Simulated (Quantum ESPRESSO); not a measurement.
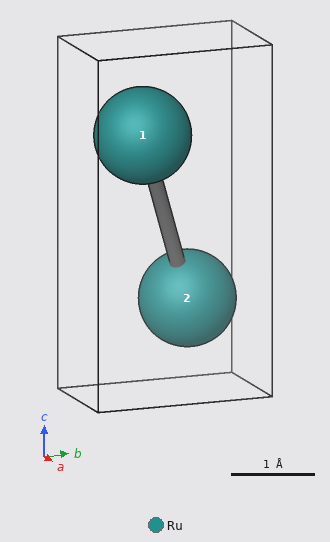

**Figure 1.** The input geometry (ball-and-stick view of the cell of the calculation, seen slightly off an axis; atoms are numbered from 1 in the order of the input). An atom can appear more than once, as a periodic image. Near neighbours in the periodic cell (some may lie outside the picture): Ru has 12 Ru at 2.67 to 2.76 Å.

# Geometry relaxation of Ru (part 1 of 2)

- system: Ru (P6₃/mmc, 2 atoms in the cell)
- method: Kohn-Sham DFT of a periodic cell, PBEsol, GBRV 1.5 PBEsol, no spin polarisation (Quantum ESPRESSO 7.5)

The structure derives from an entry of the Crystallography Open Database.

**Input file**
```
&CONTROL
  calculation = 'relax'
  prefix = 'pwscf'
  outdir = './tmp'
  pseudo_dir = './pseudo'
  tprnfor = .true.
  tstress = .true.
  disk_io = 'low'
  nstep = 40
  forc_conv_thr = 0.0004
  etot_conv_thr = 1d-05
/
&SYSTEM
  ibrav = 0
  A = 2.759916
  nat = 2
  ntyp = 1
  ecutwfc = 45
  ecutrho = 360
  nbnd = 24
  occupations = 'smearing'
  smearing = 'fd'
  degauss = 0.00367493
/
&ELECTRONS
  conv_thr = 4d-10
  electron_maxstep = 120
  mixing_beta = 0.5
/
&IONS
  ion_dynamics = 'bfgs'
/
ATOMIC_SPECIES
Ru   101.0700 ru_pbesol_v1.2.uspp.F.UPF
CELL_PARAMETERS alat
   1.0000000000    0.0000000000    0.0000000000
  -0.5000000000    0.8660254038    0.0000000000
   0.0000000000    0.0000000000    1.5514602618
ATOMIC_POSITIONS alat
Ru     0.5000000000    0.2886751346    1.1635951964
Ru    -0.0000000001    0.5773502692    0.3878650655
K_POINTS automatic
11 11 6 0 0 0
```

Run as:
```bash
OMP_NUM_THREADS=1 mpirun -n 2 pw.x -nk 2 -in pw.in > pw.out
```

**Log**
```
This program is part of the open-source Quantum ESPRESSO suite
     for quantum simulation of materials; please cite
         "P. Giannozzi et al., J. Phys.:Condens. Matter 21 395502 (2009);
         "P. Giannozzi et al., J. Phys.:Condens. Matter 29 465901 (2017);
         "P. Giannozzi et al., J. Chem. Phys. 152 154105 (2020);
          URL
     in publications or presentations arising from this work. More details at

     Message from routine setup:
     using ibrav=0 with symmetry is DISCOURAGED, use correct ibrav instead

     K-points division:     npool     =       2
     Subspace diagonalization in iterative solution of the eigenvalue problem:
     a serial algorithm will be used

     G-vector sticks info
     --------------------
     sticks:   dense  smooth     PW     G-vecs:    dense   smooth      PW
     Sum         673     349    109                22009     7799    1411

     Using Slab Decomposition

     bravais-lattice index     =            0
     lattice parameter (alat)  =       5.2155  a.u.
     unit-cell volume          =     190.6143 (a.u.)^3
     number of atoms/cell      =            2
     number of atomic types    =            1
     number of electrons       =        32.00
     number of Kohn-Sham states=           24
     kinetic-energy cutoff     =      45.0000  Ry
     charge density cutoff     =     360.0000  Ry
     scf convergence threshold =      4.0E-10
     mixing beta               =       0.5000
     number of iterations used =            8  plain     mixing
     energy convergence thresh.=      1.0E-05
     force convergence thresh. =      4.0E-04
     Exchange-correlation= SLA  PW   PSX  PSC
                           (   1   4  10   8   0   0   0)
     nstep                     =           40

     celldm(1)=   5.215485  celldm(2)=   0.000000  celldm(3)=   0.000000
     celldm(4)=   0.000000  celldm(5)=   0.000000  celldm(6)=   0.000000

     crystal axes: (cart. coord. in units of alat)
               a(1) = (   1.000000   0.000000   0.000000 )
               a(2) = (  -0.500000   0.866025   0.000000 )
               a(3) = (   0.000000   0.000000   1.551460 )

     reciprocal axes: (cart. coord. in units 2 pi/alat)
               b(1) = (  1.000000  0.577350 -0.000000 )
               b(2) = (  0.000000  1.154701  0.000000 )
               b(3) = (  0.000000 -0.000000  0.644554 )

     PseudoPot. # 1 for Ru read from file:
     ru_pbesol_v1.2.uspp.F.UPF
     Pseudo is Ultrasoft + core correction, Zval = 16.0
     Generated by new atomic code, or converted to UPF format
     Using radial grid of  967 points,  6 beta functions with:
                l(1) =   0
                l(2) =   0
                l(3) =   1
                l(4) =   1
                l(5) =   2
                l(6) =   2
     Q(r) pseudized with  8 coefficients,  rinner =    1.300   1.300   1.300
                                                       1.300   1.300

     atomic species   valence    mass     pseudopotential
     Ru               16.00   101.07000     Ru( 1.00)

     24 Sym. Ops., with inversion, found (12 have fractional translation)

   Cartesian axes

     site n.     atom                  positions (alat units)
         1        Ru     tau(   1) = (   0.5000000   0.2886751   1.1635952  )
         2        Ru     tau(   2) = (  -0.0000000   0.5773503   0.3878651  )

     number of k points=    64  Fermi-Dirac smearing, width (Ry)=  0.0037
                       cart. coord. in units 2pi/alat
        k(    1) = (   0.0000000   0.0000000   0.0000000), wk =   0.0027548
        k(    2) = (   0.0000000   0.0000000   0.1074257), wk =   0.0055096
        k(    3) = (   0.0000000   0.0000000   0.2148514), wk =   0.0055096
        k(    4) = (   0.0000000   0.0000000  -0.3222770), wk =   0.0027548
        k(    5) = (   0.0000000   0.1049728   0.0000000), wk =   0.0165289
        k(    6) = (   0.0000000   0.1049728   0.1074257), wk =   0.0330579
        k(    7) = (   0.0000000   0.1049728   0.2148514), wk =   0.0330579
        k(    8) = (   0.0000000   0.1049728  -0.3222770), wk =   0.0165289
        k(    9) = (   0.0000000   0.2099456   0.0000000), wk =   0.0165289
        k(   10) = (   0.0000000   0.2099456   0.1074257), wk =   0.0330579
        k(   11) = (   0.0000000   0.2099456   0.2148514), wk =   0.0330579
        k(   12) = (   0.0000000   0.2099456  -0.3222770), wk =   0.0165289
        k(   13) = (   0.0000000   0.3149183   0.0000000), wk =   0.0165289
        k(   14) = (   0.0000000   0.3149183   0.1074257), wk =   0.0330579
        k(   15) = (   0.0000000   0.3149183   0.2148514), wk =   0.0330579
        k(   16) = (   0.0000000   0.3149183  -0.3222770), wk =   0.0165289
        k(   17) = (   0.0000000   0.4198911   0.0000000), wk =   0.0165289
        k(   18) = (   0.0000000   0.4198911   0.1074257), wk =   0.0330579
        k(   19) = (   0.0000000   0.4198911   0.2148514), wk =   0.0330579
        k(   20) = (   0.0000000   0.4198911  -0.3222770), wk =   0.0165289
        k(   21) = (   0.0000000   0.5248639   0.0000000), wk =   0.0165289
        k(   22) = (   0.0000000   0.5248639   0.1074257), wk =   0.0330579
        k(   23) = (   0.0000000   0.5248639   0.2148514), wk =   0.0330579
        k(   24) = (   0.0000000   0.5248639  -0.3222770), wk =   0.0165289
        k(   25) = (   0.0909091   0.1574592   0.0000000), wk =   0.0165289
        k(   26) = (   0.0909091   0.1574592   0.1074257), wk =   0.0330579
        k(   27) = (   0.0909091   0.1574592   0.2148514), wk =   0.0330579
        k(   28) = (   0.0909091   0.1574592  -0.3222770), wk =   0.0165289
        k(   29) = (   0.0909091   0.2624319   0.0000000), wk =   0.0330579
        k(   30) = (   0.0909091   0.2624319   0.1074257), wk =   0.0661157
        k(   31) = (   0.0909091   0.2624319   0.2148514), wk =   0.0661157
        k(   32) = (   0.0909091   0.2624319  -0.3222770), wk =   0.0330579
        k(   33) = (   0.0909091   0.3674047   0.0000000), wk =   0.0330579
        k(   34) = (   0.0909091   0.3674047   0.1074257), wk =   0.0661157
        k(   35) = (   0.0909091   0.3674047   0.2148514), wk =   0.0661157
        k(   36) = (   0.0909091   0.3674047  -0.3222770), wk =   0.0330579
        k(   37) = (   0.0909091   0.4723775   0.0000000), wk =   0.0330579
        k(   38) = (   0.0909091   0.4723775   0.1074257), wk =   0.0661157
        k(   39) = (   0.0909091   0.4723775   0.2148514), wk =   0.0661157
        k(   40) = (   0.0909091   0.4723775  -0.3222770), wk =   0.0330579
        k(   41) = (   0.0909091   0.5773503   0.0000000), wk =   0.0165289
        k(   42) = (   0.0909091   0.5773503   0.1074257), wk =   0.0330579
        k(   43) = (   0.0909091   0.5773503   0.2148514), wk =   0.0330579
        k(   44) = (   0.0909091   0.5773503  -0.3222770), wk =   0.0165289
        k(   45) = (   0.1818182   0.3149183   0.0000000), wk =   0.0165289
        k(   46) = (   0.1818182   0.3149183   0.1074257), wk =   0.0330579
        k(   47) = (   0.1818182   0.3149183   0.2148514), wk =   0.0330579
        k(   48) = (   0.1818182   0.3149183  -0.3222770), wk =   0.0165289
        k(   49) = (   0.1818182   0.4198911   0.0000000), wk =   0.0330579
        k(   50) = (   0.1818182   0.4198911   0.1074257), wk =   0.0661157
        k(   51) = (   0.1818182   0.4198911   0.2148514), wk =   0.0661157
        k(   52) = (   0.1818182   0.4198911  -0.3222770), wk =   0.0330579
        k(   53) = (   0.1818182   0.5248639   0.0000000), wk =   0.0330579
        k(   54) = (   0.1818182   0.5248639   0.1074257), wk =   0.0661157
        k(   55) = (   0.1818182   0.5248639   0.2148514), wk =   0.0661157
        k(   56) = (   0.1818182   0.5248639  -0.3222770), wk =   0.0330579
        k(   57) = (   0.2727273   0.4723775   0.0000000), wk =   0.0165289
        k(   58) = (   0.2727273   0.4723775   0.1074257), wk =   0.0330579
        k(   59) = (   0.2727273   0.4723775   0.2148514), wk =   0.0330579
        k(   60) = (   0.2727273   0.4723775  -0.3222770), wk =   0.0165289
        k(   61) = (   0.2727273   0.5773503   0.0000000), wk =   0.0165289
        k(   62) = (   0.2727273   0.5773503   0.1074257), wk =   0.0330579
        k(   63) = (   0.2727273   0.5773503   0.2148514), wk =   0.0330579
        k(   64) = (   0.2727273   0.5773503  -0.3222770), wk =   0.0165289

     Dense  grid:    22009 G-vectors     FFT dimensions: (  32,  32,  50)

     Smooth grid:     7799 G-vectors     FFT dimensions: (  24,  24,  36)

     Check: negative core charge=   -0.000001

     Initial potential from superposition of free atoms

     starting charge      30.0000, renormalised to      32.0000

     negative rho (up, down):  1.493E-01 0.000E+00
     Starting wfcs are   26 randomized atomic wfcs

     Self-consistent Calculation

     iteration #  1     ecut=    45.00 Ry     beta= 0.50
     Davidson diagonalization with overlap
     ethr =  1.00E-02,  avg # of iterations =  4.8

     negative rho (up, down):  1.457E-01 0.000E+00

     total energy              =    -387.84848361 Ry
     estimated scf accuracy    <       2.64643987 Ry

     iteration #  2     ecut=    45.00 Ry     beta= 0.50
     Davidson diagonalization with overlap
     ethr =  8.27E-03,  avg # of iterations =  2.0

     negative rho (up, down):  1.465E-01 0.000E+00

     total energy              =    -388.47759071 Ry
     estimated scf accuracy    <       0.03965614 Ry

     iteration #  3     ecut=    45.00 Ry     beta= 0.50
     Davidson diagonalization with overlap
     ethr =  1.24E-04,  avg # of iterations =  3.0

     negative rho (up, down):  1.462E-01 0.000E+00

     total energy              =    -388.48610018 Ry
     estimated scf accuracy    <       0.00055092 Ry

     iteration #  4     ecut=    45.00 Ry     beta= 0.50
     Davidson diagonalization with overlap
     ethr =  1.72E-06,  avg # of iterations =  5.4

     negative rho (up, down):  1.458E-01 0.000E+00

     total energy              =    -388.48621283 Ry
     estimated scf accuracy    <       0.00000716 Ry

     iteration #  5     ecut=    45.00 Ry     beta= 0.50
     Davidson diagonalization with overlap
     ethr =  2.24E-08,  avg # of iterations =  3.0

     negative rho (up, down):  1.453E-01 0.000E+00

     total energy              =    -388.48621526 Ry
     estimated scf accuracy    <       0.00000118 Ry

     iteration #  6     ecut=    45.00 Ry     beta= 0.50
     Davidson diagonalization with overlap
     ethr =  3.69E-09,  avg # of iterations =  1.8

     negative rho (up, down):  1.454E-01 0.000E+00

     total energy              =    -388.48621533 Ry
     estimated scf accuracy    <       0.00000008 Ry

     iteration #  7     ecut=    45.00 Ry     beta= 0.50
     Davidson diagonalization with overlap
     ethr =  2.47E-10,  avg # of iterations =  2.0

     negative rho (up, down):  1.453E-01 0.000E+00

     total energy              =    -388.48621534 Ry
     estimated scf accuracy    <          2.7E-09 Ry

     iteration #  8     ecut=    45.00 Ry     beta= 0.50
     Davidson diagonalization with overlap
     ethr =  8.55E-12,  avg # of iterations =  2.4

     negative rho (up, down):  1.453E-01 0.000E+00

     End of self-consistent calculation

          k = 0.0000 0.0000 0.0000 (   977 PWs)   bands (ev):

   -50.5292 -50.3414 -20.9886 -20.1636 -20.1636 -19.9957 -19.9957 -19.9341
    14.6588  16.5366  20.0103  20.0103  20.3691  20.6968  20.6968  21.0304
    21.0304  23.6108  23.6108  23.8954  32.5408  37.1687  39.9559  40.3492

          k = 0.0000 0.0000 0.1074 (   971 PWs)   bands (ev):

   -50.5167 -50.3541 -20.9209 -20.1525 -20.1525 -20.0080 -20.0070 -20.0070
    14.9636  16.6356  19.8309  19.8309  20.2140  20.5101  20.5101  21.4528
    21.4528  22.9259  23.6314  23.6314  33.8465  36.6990  39.5286  40.9986

          k = 0.0000 0.0000 0.2149 (  1007 PWs)   bands (ev):

   -50.4827 -50.3889 -20.7339 -20.2072 -20.1219 -20.1219 -20.0380 -20.0380
    15.7720  16.8170  19.6946  19.6946  19.8974  20.1245  20.1245  21.1503
    22.2495  22.2495  23.5031  23.5031  36.3891  36.4984  38.3435  41.9934

          k = 0.0000 0.0000-0.3223 (  1002 PWs)   bands (ev):

   -50.4360 -50.4360 -20.4736 -20.4736 -20.0800 -20.0800 -20.0800 -20.0800
    16.6222  16.6222  19.8033  19.8033  19.8033  19.8033  19.9693  19.9693
    23.0173  23.0173  23.0173  23.0173  36.7455  36.7455  40.2158  40.2158

          k = 0.0000 0.1050 0.0000 (   979 PWs)   bands (ev):

   -50.5193 -50.3382 -20.9636 -20.2122 -20.1808 -20.0466 -20.0019 -19.9471
    14.9456  16.7459  19.6001  20.2402  20.5688  20.7372  20.7451  20.8602
    20.9060  22.1391  23.7211  25.7891  32.4994  37.6120  40.2498  40.6655

          k = 0.0000 0.1050 0.1074 (   980 PWs)   bands (ev):

   -50.5073 -50.3505 -20.9009 -20.1985 -20.1689 -20.0875 -20.0140 -19.9880
    15.2386  16.8568  19.5639  20.0040  20.2068  20.2845  20.7011  21.3653
    21.3819  21.9519  23.7140  25.0519  33.8464  37.1594  39.8234  41.0868

          k = 0.0000 0.1050 0.2149 (   987 PWs)   bands (ev):

   -50.4745 -50.3840 -20.7280 -20.2485 -20.1598 -20.1364 -20.0496 -20.0470
    16.0223  17.0724  19.5046  19.6563  19.8350  19.8605  20.3134  21.0165
    22.1898  22.3303  23.5260  24.0517  36.4684  36.8383  38.7015  41.3999

          k = 0.0000 0.1050-0.3223 (   986 PWs)   bands (ev):

   -50.4294 -50.4294 -20.4886 -20.4886 -20.1070 -20.1070 -20.0918 -20.0918
    16.8804  16.8804  19.2895  19.2895  19.9814  19.9814  20.1527  20.1527
    22.9875  22.9875  23.2140  23.2140  37.0843  37.0843  40.2662  40.2662

          k = 0.0000 0.2099 0.0000 (   988 PWs)   bands (ev):

   -50.4922 -50.3306 -20.8926 -20.3427 -20.2252 -20.1802 -20.0200 -19.9858
    15.7207  17.2036  19.0878  19.7428  20.3423  20.4689  20.8981  21.3370
    21.3624  21.5004  23.9507  28.0013  32.3692  37.7688  40.2971  40.5311

          k = 0.0000 0.2099 0.1074 (   984 PWs)   bands (ev):

   -50.4815 -50.3415 -20.8470 -20.3205 -20.2292 -20.2116 -20.0339 -20.0079
    15.9586  17.3458  19.1291  19.4763  20.0751  20.2870  21.0945  21.1845
    21.4665  21.8496  23.8815  26.8323  33.8703  37.6927  39.6785  40.0229

          k = 0.0000 0.2099 0.2149 (   977 PWs)   bands (ev):

   -50.4521 -50.3713 -20.7216 -20.3710 -20.2476 -20.1744 -20.0718 -20.0710
    16.6013  17.6688  18.8163  19.2452  19.6572  20.2436  20.7477  20.8442
    22.1563  22.6054  23.5695  25.1196  36.3763  37.6487  39.1377  39.9327

          k = 0.0000 0.2099-0.3223 (   972 PWs)   bands (ev):

   -50.4118 -50.4118 -20.5476 -20.5476 -20.1596 -20.1596 -20.1233 -20.1233
    17.4112  17.4112  18.7801  18.7801  20.0759  20.0759  20.4539  20.4539
    22.9494  22.9494  23.7133  23.7133  37.6893  37.6893  39.6950  39.6950

          k = 0.0000 0.3149 0.0000 (   976 PWs)   bands (ev):

   -50.4544 -50.3226 -20.7871 -20.5144 -20.3493 -20.2807 -20.0487 -20.0458
    16.6378  17.3366  18.6089  19.0999  20.0443  20.3589  20.9985  21.8736
    22.2596  22.3736  24.1622  30.2610  32.2011  35.2726  38.3525  38.7128

          k = 0.0000 0.3149 0.1074 (   975 PWs)   bands (ev):

   -50.4456 -50.3315 -20.7844 -20.4685 -20.3935 -20.2652 -20.0618 -20.0536
    16.6835  17.5028  18.6434  19.0721  20.0144  20.1585  21.2014  21.9838
    22.2016  22.3778  24.0298  28.4190  34.0039  35.6211  38.6910  38.8206

          k = 0.0000 0.3149 0.2149 (   971 PWs)   bands (ev):

   -50.4216 -50.3557 -20.7487 -20.5369 -20.3209 -20.2227 -20.1052 -20.0947
    16.8996  17.8209  18.2904  19.1741  19.9225  20.4913  21.0214  21.5996
    22.4881  23.0127  23.6359  26.1615  35.6949  37.0614  38.1298  40.1351

          k = 0.0000 0.3149-0.3223 (   972 PWs)   bands (ev):

   -50.3887 -50.3887 -20.6603 -20.6603 -20.1905 -20.1905 -20.1642 -20.1642
    17.3588  17.3588  18.7192  18.7192  20.4688  20.4688  21.0034  21.0034
    23.0648  23.0648  24.3048  24.3048  37.0196  37.0196  38.7936  38.7936

          k = 0.0000 0.4199 0.0000 (   962 PWs)   bands (ev):

   -50.4155 -50.3192 -20.6725 -20.6674 -20.4994 -20.3299 -20.1291 -20.0709
    16.8788  17.2954  17.7733  19.7081  19.8104  20.7497  20.7575  22.9207
    23.3297  23.7033  24.3019  31.5591  32.3740  32.8680  36.3284  37.4688

          k = 0.0000 0.4199 0.1074 (   967 PWs)   bands (ev):
```

Run time: the PBEsol relaxation behind this (2 atoms in its input) needed 12 s on 2 MPI ranks of Arm Neoverse V1. The host was shared with other jobs, which can slow a run.
